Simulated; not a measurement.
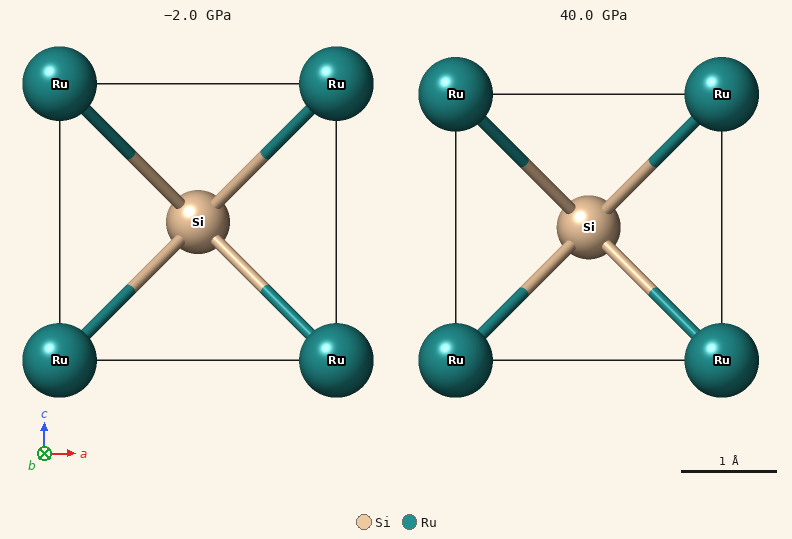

Crystalline SiRu (set up in Pm-3m), relaxed (cell and atoms) at several target pressures. The picture shows the first and the last member. Style: ball-and-stick. Shown: the cell of the calculation, along the b axis.

Computed with an electronic-structure code: DFT r2SCAN, scalar-relativistic, plane waves, PAW. Settings: plane-wave cutoff 500 eV; k-point mesh 14 × 14 × 14; occupations gaussian; smearing width 0.1 eV; no spin polarisation; cell and atoms relaxed; force threshold 0.008 eV/Å.

| pressure (GPa) | volume (Å³/atom) | a (Å) |
| --- | --- | --- |
| −2.0 | 12.450 | 2.920 |
| 0.0 | 12.360 | 2.913 |
| 2.0 | 12.274 | 2.906 |
| 5.0 | 12.148 | 2.896 |
| 10.0 | 11.962 | 2.881 |
| 20.0 | ? | ? |
| 40.0 | 11.071 | 2.808 |

Question: Estimate the missing row from the others, and compare with the calculation.

Answer: Murnaghan's form V = V₀(1 + B′P/B₀)^(−1/B′), with V₀ = 12.360 Å³ from the row at zero pressure, fits the other rows with B₀ = 282 GPa and B′ = 4.40 (largest miss 0.003 Å³). At 20.0 GPa it gives 12.360 × (1 + 4.40 × 20.0/282)^(−1/4.40) = 11.620 Å³ per atom. The calculation gives 11.623 Å³/atom (a = 2.854 Å). The estimate is 0.003 Å³/atom too low. From the first member to the last: Ru–Ru 2.920 → 2.808 Å, Ru–Si 2.529 → 2.432 Å.

The whole series:

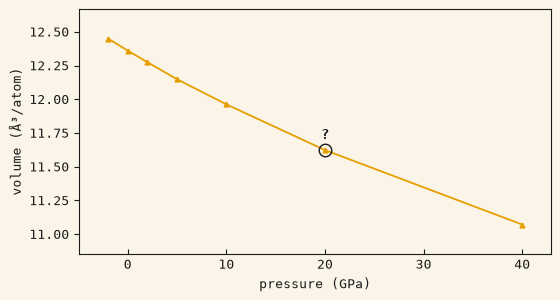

Run times: 7 of the runs behind this (inputs of 2 atoms) took 14 to 43 s of wall time each (median 38 s), on one thread of Intel Xeon Platinum 8488C (Sapphire Rapids), where recorded. For example: r2SCAN cell relaxation, 14 s. Some hosts were shared, and the program was a development build.
